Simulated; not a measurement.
# Run report: W₁₂S₂₅ (charge −1), geometry relaxation (part 4 of 4)

The same run, continued: W₁₂S₂₅ (defect cell, 37 atoms in the cell, total charge −1); DFT PBE+D3(BJ), scalar-relativistic, plane waves, PAW, spin-polarised; cutoff 420 eV, 2×2×2 k-mesh, Gaussian smearing of 0.01 eV, collinear spins. The structure derives from a Materials Project entry. It belongs to a series of runs on one base structure; here: S interstitial, charge -1, atoms relaxed at the host's cell.

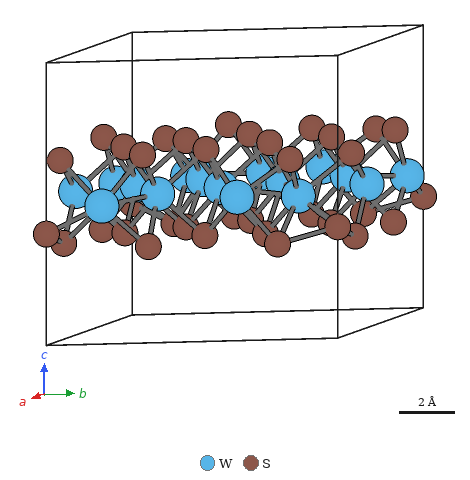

The geometry at step 3 of the log (ball-and-stick view of the cell of the calculation, with the vacuum cut short, seen slightly off an axis).

Trajectory as extended XYZ (Å, eV, eV/Å), 5 frames, from step=1 to step=5:
```
37
Lattice="9.4792 -5.4728 0.0000 -9.4792 -5.4728 0.0000 0.0000 0.0000 -16.9395" Properties=species:S:1:pos:R:3:forces:R:3 step=1 energy=-147200.86762
W    -6.2066   -3.5874   -0.0645    0.2349   0.2254  -0.2411
W    -1.5726   -6.3814   -0.0779    0.3388  -0.1209  -0.0411
W    -3.1648   -3.6501   -0.0773   -0.0436   0.2972  -0.0714
W     4.7387   -6.3945   -0.0771    0.3525  -0.2611  -0.0774
W     1.5778   -6.3814   -0.0777   -0.2898  -0.0461  -0.0529
W     0.0026   -3.7784   -0.0646    0.0318  -0.1522  -0.1159
W     7.6989   -6.5436    0.1382   -0.6509   0.2020   0.2493
W     3.1701   -3.6504   -0.0777    0.0250   0.3076  -0.0749
W    -7.6905   -6.5322    0.1323    0.3287   0.2103   0.6010
W     0.0094   -8.8424    0.1754   -0.1189  -0.7931  -0.5974
W    -3.2673   -9.0605   -0.0649   -0.0471   0.1249  -0.0436
W    -4.7338   -6.3947   -0.0775   -0.3017  -0.2731  -0.0749
S    -4.7254   -4.5672   -1.6750    0.0102  -0.0493  -0.0102
S     0.0027   -7.3211   -1.6605    0.0148  -0.0695  -0.0779
S    -1.5862   -4.5712   -1.6751   -0.0681   0.0142  -0.0466
S     6.3404   -7.2888   -1.6593   -0.0433  -0.0568  -0.2797
S     3.1652   -7.2878   -1.6751   -0.0586   0.0119  -0.0291
S     1.5913   -4.5713   -1.6754    0.0555   0.0142  -0.0366
S     0.0021   -1.7894   -1.4017    0.0195  -0.1555  -0.3557
S     4.7307   -4.5675   -1.6753   -0.0003  -0.0339   0.0093
S    -6.3354   -7.2890   -1.6596    0.0571  -0.0498  -0.3047
S    -7.9285   -4.5824   -1.4022   -0.0735   0.0406   0.0481
S    -1.5450  -10.0551   -1.4022    0.0756   0.0159   0.1096
S    -3.1599   -7.2880   -1.6753    0.0428   0.0017  -0.0165
S    -4.6813   -4.5814  -15.4377   -0.0172  -0.0274   0.0131
S     0.0024   -7.0930  -15.2904    0.0137   0.2216   0.4550
S    -1.6207   -4.6026  -15.4380   -0.0025   0.0709   0.0741
S     6.1428   -7.4031  -15.2896    0.2396   0.0462  -0.0108
S     3.1742   -7.2429  -15.4376   -0.0493  -0.0284   0.0631
S     1.6258   -4.6022  -15.4380    0.0112   0.0554   0.0693
S     0.0162   -2.2412  -15.2815   -0.0173  -0.0136   0.3527
S     4.6867   -4.5812  -15.4377    0.0706  -0.0145   0.0216
S    -6.1377   -7.4031  -15.2901   -0.2815   0.0983  -0.0542
S    -7.5023   -4.3471  -15.2683   -0.5181  -0.2262   0.3856
S    -1.9456   -9.8469  -15.2652   -0.1547   0.2136   0.2432
S    -3.1694   -7.2431  -15.4382    0.0756  -0.0843   0.0811
S    -0.0200   -0.0039  -15.8110    0.7383   0.2839  -0.1635
37
Lattice="9.4792 -5.4728 0.0000 -9.4792 -5.4728 0.0000 0.0000 0.0000 -16.9395" Properties=species:S:1:pos:R:3:forces:R:3 step=2 energy=-147200.94204
W    -6.2191   -3.5820   -0.0592   -0.0425  -0.1902   0.0215
W    -1.5221   -6.3982   -0.0777   -0.3141   0.0060  -0.0065
W    -3.1712   -3.6155   -0.0843    0.1343  -0.0901   0.0459
W     4.7819   -6.4345   -0.0824   -0.2516   0.2962   0.0373
W     1.5375   -6.3879   -0.0786    0.2184  -0.1436  -0.0027
W     0.0058   -3.7709   -0.0654   -0.0165   0.0746   0.0062
W     7.6685   -6.5108    0.1435    0.0968  -0.2044  -0.1469
W     3.1775   -3.6105   -0.0815   -0.1451  -0.1608   0.0468
W    -7.6743   -6.5119    0.1574   -0.0732  -0.0882  -0.1850
W    -0.0021   -8.8779    0.1356    0.0909   0.3865   0.1712
W    -3.2542   -9.0512   -0.0643    0.0949  -0.2420   0.0637
W    -4.7683   -6.4398   -0.0781    0.1345   0.3802   0.0221
S    -4.7342   -4.5869   -1.6554   -0.0032   0.0405  -0.0629
S     0.0093   -7.3543   -1.6970   -0.0093   0.1503  -0.0626
S    -1.5932   -4.5708   -1.6674    0.0550  -0.0006   0.0023
S     6.3626   -7.2869   -1.7079   -0.0230  -0.0205   0.0770
S     3.1517   -7.2797   -1.6647    0.0506  -0.0251  -0.0159
S     1.6032   -4.5641   -1.6699   -0.0439  -0.0041   0.0134
S     0.0023   -1.7848   -1.4103   -0.0069  -0.0015   0.0693
S     4.7387   -4.5796   -1.6566   -0.0170   0.0241  -0.0978
S    -6.3633   -7.2782   -1.6976    0.0389  -0.0289   0.1076
S    -7.9263   -4.5892   -1.4098    0.0006   0.0580   0.0387
S    -1.5528  -10.0575   -1.4186    0.0085   0.0379   0.0163
S    -3.1419   -7.2786   -1.6667   -0.0474  -0.0105  -0.0211
S    -4.6866   -4.5970  -15.4589    0.0212  -0.0102   0.0776
S     0.0087   -7.1402  -15.2605   -0.0079   0.1405  -0.0394
S    -1.6238   -4.5957  -15.4494    0.0160  -0.0315   0.0065
S     6.1761   -7.4005  -15.2601   -0.1147  -0.0220   0.0290
S     3.1667   -7.2328  -15.4470    0.0349   0.0407  -0.0024
S     1.6336   -4.5913  -15.4454   -0.0087  -0.0248   0.0034
S     0.0064   -2.2349  -15.2569   -0.0044  -0.1743  -0.0019
S     4.6982   -4.5924  -15.4603   -0.0499  -0.0196   0.0880
S    -6.1711   -7.3959  -15.2555    0.1499  -0.0555   0.0376
S    -7.5347   -4.3345  -15.2314   -0.0345  -0.0812  -0.1770
S    -1.9391   -9.8141  -15.2379   -0.1098   0.0300  -0.1473
S    -3.1524   -7.2396  -15.4432   -0.0414   0.0727  -0.0020
S    -0.0130    0.0028  -15.8096    0.2197  -0.1088  -0.0096
37
Lattice="9.4792 -5.4728 0.0000 -9.4792 -5.4728 0.0000 0.0000 0.0000 -16.9395" Properties=species:S:1:pos:R:3:forces:R:3 step=3 energy=-147200.98417
W    -6.2111   -3.5871   -0.0596    0.0212  -0.0334  -0.0160
W    -1.5451   -6.3930   -0.0784   -0.0063   0.0014  -0.0068
W    -3.1651   -3.6226   -0.0811   -0.0280  -0.0304  -0.0038
W     4.7658   -6.4155   -0.0813   -0.0234   0.0170   0.0035
W     1.5529   -6.3926   -0.0789    0.0093   0.0110  -0.0033
W     0.0051   -3.7768   -0.0644   -0.0058   0.0192  -0.0178
W     7.6754   -6.5249    0.1396   -0.0213   0.0462  -0.0223
W     3.1706   -3.6249   -0.0792    0.0418  -0.0110  -0.0021
W    -7.6721   -6.5227    0.1487   -0.0474   0.0660  -0.0116
W     0.0034   -8.8597    0.1479   -0.0192  -0.0443  -0.0140
W    -3.2620   -9.0582   -0.0638   -0.0060  -0.0514   0.0147
W    -4.7584   -6.4141   -0.0783    0.0354  -0.0028   0.0024
S    -4.7268   -4.5738   -1.6666   -0.0136  -0.0022   0.0079
S     0.0044   -7.3354   -1.6900   -0.0061   0.0078   0.0147
S    -1.5905   -4.5705   -1.6712    0.0094  -0.0018   0.0199
S     6.3496   -7.2881   -1.6968    0.0181   0.0155   0.0191
S     3.1592   -7.2868   -1.6696    0.0033   0.0032   0.0150
S     1.5978   -4.5712   -1.6716   -0.0062   0.0013   0.0192
S     0.0046   -1.7939   -1.4121    0.0001  -0.0004   0.0063
S     4.7312   -4.5729   -1.6678    0.0080  -0.0058   0.0015
S    -6.3467   -7.2855   -1.6885   -0.0145   0.0116   0.0194
S    -7.9277   -4.5839   -1.4018   -0.0074   0.0073  -0.0098
S    -1.5466  -10.0541   -1.4071    0.0136   0.0002  -0.0066
S    -3.1543   -7.2834   -1.6697    0.0005   0.0073   0.0130
S    -4.6801   -4.5878  -15.4458   -0.0174   0.0007   0.0072
S     0.0042   -7.1116  -15.2649   -0.0052   0.0025   0.0036
S    -1.6227   -4.5985  -15.4430    0.0030   0.0067  -0.0179
S     6.1636   -7.3984  -15.2683    0.0048   0.0295   0.0028
S     3.1715   -7.2378  -15.4424    0.0007  -0.0082  -0.0114
S     1.6300   -4.6004  -15.4412   -0.0005   0.0114  -0.0172
S     0.0107   -2.2432  -15.2587   -0.0112  -0.0637   0.0566
S     4.6903   -4.5883  -15.4471    0.0068  -0.0037   0.0005
S    -6.1558   -7.3989  -15.2657    0.0002   0.0163   0.0036
S    -7.5291   -4.3465  -15.2438   -0.0755  -0.0580   0.0042
S    -1.9409   -9.8232  -15.2505   -0.0498   0.0296   0.0228
S    -3.1630   -7.2402  -15.4413   -0.0008   0.0040  -0.0213
S    -0.0070   -0.0018  -15.8190    0.1895   0.0015  -0.0766
37
Lattice="9.4792 -5.4728 0.0000 -9.4792 -5.4728 0.0000 0.0000 0.0000 -16.9395" Properties=species:S:1:pos:R:3:forces:R:3 step=4 energy=-147200.98723
W    -6.2114   -3.5907   -0.0612    0.0059   0.0008  -0.0066
W    -1.5451   -6.3921   -0.0786   -0.0051   0.0037  -0.0022
W    -3.1689   -3.6234   -0.0789    0.0020  -0.0077   0.0048
W     4.7615   -6.4136   -0.0789   -0.0023   0.0027  -0.0029
W     1.5522   -6.3914   -0.0788    0.0049  -0.0045   0.0067
W     0.0033   -3.7736   -0.0612   -0.0035  -0.0111  -0.0053
W     7.6731   -6.5212    0.1435   -0.0031  -0.0026  -0.0209
W     3.1752   -3.6238   -0.0789    0.0022   0.0021   0.0025
W    -7.6664   -6.5210    0.1428    0.0005  -0.0022  -0.0187
W     0.0035   -8.8597    0.1428    0.0008   0.0021  -0.0150
W    -3.2612   -9.0636   -0.0612   -0.0101   0.0011  -0.0037
W    -4.7548   -6.4138   -0.0791    0.0008   0.0032   0.0057
S    -4.7266   -4.5745   -1.6674    0.0008  -0.0022  -0.0041
S     0.0041   -7.3311   -1.6912   -0.0057  -0.0014   0.0116
S    -1.5911   -4.5680   -1.6678    0.0039   0.0029   0.0031
S     6.3501   -7.2857   -1.6908   -0.0052   0.0051   0.0101
S     3.1584   -7.2864   -1.6678    0.0055   0.0018  -0.0010
S     1.5974   -4.5675   -1.6676   -0.0027   0.0017  -0.0053
S     0.0030   -1.7922   -1.4076    0.0029  -0.0087  -0.0176
S     4.7326   -4.5746   -1.6674    0.0061  -0.0008  -0.0027
S    -6.3428   -7.2855   -1.6912    0.0005  -0.0004   0.0115
S    -7.9272   -4.5821   -1.4080    0.0112   0.0047  -0.0147
S    -1.5456  -10.0553   -1.4071   -0.0077   0.0079  -0.0224
S    -3.1515   -7.2861   -1.6675   -0.0043  -0.0038  -0.0037
S    -4.6839   -4.5890  -15.4435    0.0030   0.0003   0.0028
S     0.0036   -7.1126  -15.2668    0.0009   0.0000   0.0020
S    -1.6247   -4.5980  -15.4427    0.0023   0.0034  -0.0033
S     6.1594   -7.3949  -15.2668    0.0034   0.0012   0.0029
S     3.1682   -7.2417  -15.4428   -0.0010  -0.0015  -0.0028
S     1.6311   -4.5975  -15.4425   -0.0012  -0.0021  -0.0030
S     0.0037   -2.2462  -15.2492   -0.0008   0.0006   0.0191
S     4.6903   -4.5889  -15.4434   -0.0022   0.0000   0.0016
S    -6.1535   -7.3954  -15.2670    0.0017   0.0061   0.0008
S    -7.5344   -4.3539  -15.2491    0.0033  -0.0005   0.0157
S    -1.9387   -9.8275  -15.2488   -0.0017  -0.0001   0.0157
S    -3.1611   -7.2418  -15.4426   -0.0047  -0.0025  -0.0044
S     0.0035   -0.0035  -15.8390   -0.0013   0.0004   0.0444
37
Lattice="9.4792 -5.4728 0.0000 -9.4792 -5.4728 0.0000 0.0000 0.0000 -16.9395" Properties=species:S:1:pos:R:3:forces:R:3 step=5 energy=-147200.98750
W    -6.2110   -3.5913   -0.0617    0.0064   0.0040   0.0024
W    -1.5457   -6.3921   -0.0787    0.0000  -0.0004  -0.0003
W    -3.1685   -3.6234   -0.0787   -0.0015   0.0000  -0.0016
W     4.7616   -6.4133   -0.0787   -0.0007  -0.0001   0.0001
W     1.5523   -6.3921   -0.0787    0.0007  -0.0005  -0.0026
W     0.0033   -3.7734   -0.0617    0.0020  -0.0061   0.0030
W     7.6737   -6.5206    0.1424    0.0079   0.0050   0.0026
W     3.1751   -3.6236   -0.0787    0.0008   0.0006  -0.0014
W    -7.6671   -6.5205    0.1426   -0.0078   0.0032   0.0017
W     0.0033   -8.8605    0.1425   -0.0001  -0.0065   0.0020
W    -3.2616   -9.0640   -0.0617   -0.0059   0.0014   0.0025
W    -4.7549   -6.4133   -0.0787    0.0010  -0.0003  -0.0011
S    -4.7261   -4.5746   -1.6678    0.0026  -0.0010   0.0010
S     0.0033   -7.3311   -1.6904    0.0000   0.0006  -0.0015
S    -1.5906   -4.5676   -1.6679   -0.0027  -0.0024   0.0006
S     6.3492   -7.2853   -1.6905   -0.0002   0.0000  -0.0024
S     3.1591   -7.2866   -1.6678   -0.0001   0.0032   0.0008
S     1.5971   -4.5676   -1.6679    0.0027  -0.0026   0.0012
S     0.0034   -1.7928   -1.4097   -0.0006   0.0026   0.0038
S     4.7328   -4.5746   -1.6678   -0.0033  -0.0003   0.0008
S    -6.3426   -7.2853   -1.6904    0.0008  -0.0002  -0.0013
S    -7.9262   -4.5816   -1.4096   -0.0024  -0.0013   0.0025
S    -1.5465  -10.0543   -1.4097    0.0028  -0.0019   0.0034
S    -3.1524   -7.2866   -1.6679   -0.0012   0.0040   0.0012
S    -4.6831   -4.5886  -15.4430    0.0000   0.0003  -0.0010
S     0.0034   -7.1133  -15.2671   -0.0011  -0.0002  -0.0011
S    -1.6242   -4.5978  -15.4429    0.0001  -0.0014  -0.0014
S     6.1607   -7.3942  -15.2671   -0.0007   0.0000  -0.0008
S     3.1683   -7.2423  -15.4430    0.0017   0.0000  -0.0011
S     1.6307   -4.5979  -15.4429    0.0005  -0.0002  -0.0017
S     0.0038   -2.2474  -15.2480   -0.0013   0.0038  -0.0001
S     4.6898   -4.5886  -15.4431   -0.0013   0.0004  -0.0011
S    -6.1540   -7.3943  -15.2671    0.0007   0.0000  -0.0009
S    -7.5326   -4.3542  -15.2480   -0.0042  -0.0025   0.0005
S    -1.9402   -9.8273  -15.2480    0.0046  -0.0018  -0.0002
S    -3.1618   -7.2423  -15.4429   -0.0007   0.0008  -0.0019
S     0.0032   -0.0035  -15.8327    0.0000  -0.0001  -0.0064
```

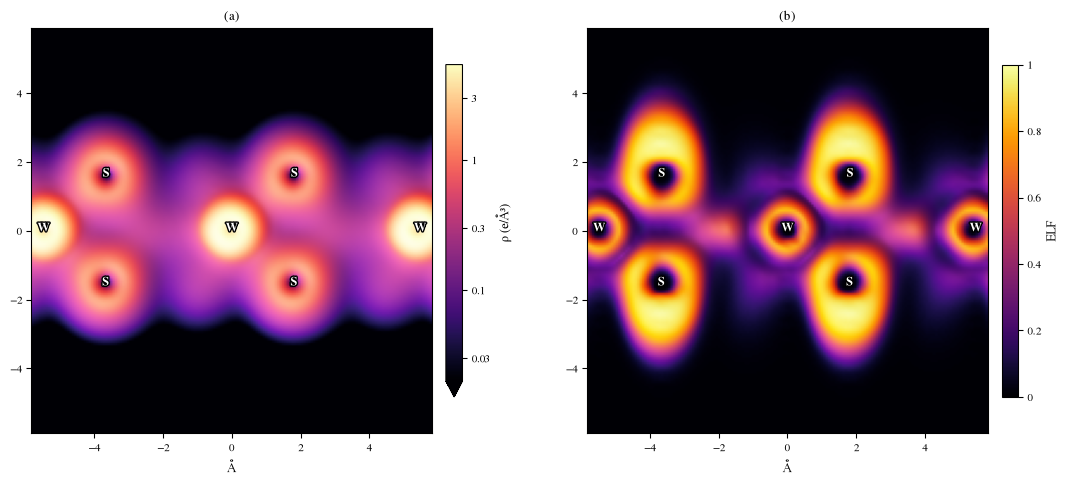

(a) valence charge density (pseudo); (b) ELF on the (100) plane of the calculation cell, a cut from vacuum to vacuum. The section cuts through W and S sites. W–S (2.41 Å): the density is about 0.63 e/Å³ at the midpoint; the ELF is about 0.50 at the midpoint. W–S (2.43 Å): ρ is about 0.6 e/Å³ halfway; the ELF is about 0.50 at the midpoint. The density dies away to nearly zero in the vacuum. The strong features right at W lie inside the PAW spheres (semicore, d or f shells) and say nothing about bonding. The fields are those of the smooth PAW valence density.

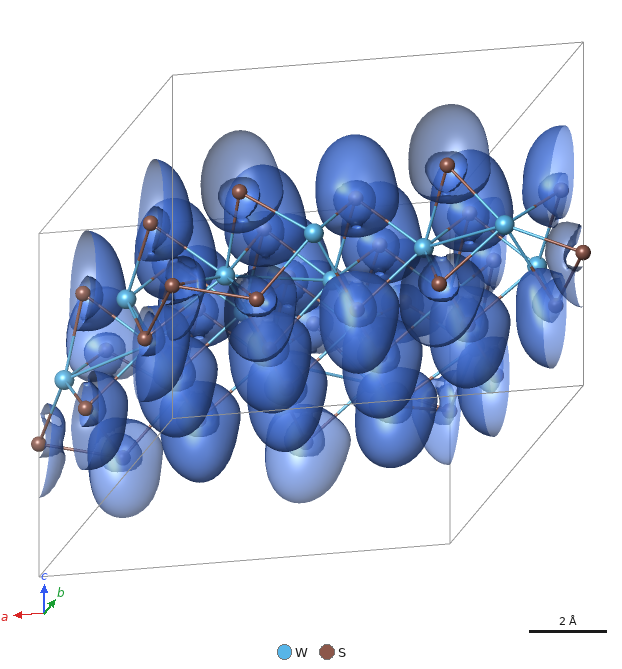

Isosurface of the electron localisation function at 0.7 (blue), seen at an oblique angle. Only the valence region is drawn (cores and ρ < 0.01 e/Å³ removed). Sticks mark near contacts. Values along some short contacts: W–S (2.30 Å): the ELF is about 0.55 at the midpoint. S–S (2.32 Å): the ELF peaks at about 0.75 between the atoms.

Results in brief:

- outcome: converged
- electrons treated: 319
- free energy: −147200.9875 eV
- Fermi energy: 2.931 eV
- gap on the k-point mesh: 0.16 eV
- net moment of the cell: 0.00 μB
- integrated absolute moment: 0.00 μB
- final volume: 1757.55 Å³
- largest force (length of the vector) at the end: 0.010 eV/Å
- wall time: 18 min (CPU time 71 min)
- peak memory: 8.2 GiB

Remarks:

The program warns: starting moments were lost or changed; the exchange-correlation potential is rough where the density is thin. The cell is charged and computed with a neutralising background, so its energy and pressure depend on the cell and aren't those of a real crystal. Spin–orbit coupling is left out, which matters for W.

Hardware used: 4 threads of Arm Neoverse V1. The machine was shared with other jobs. The program was a development build.
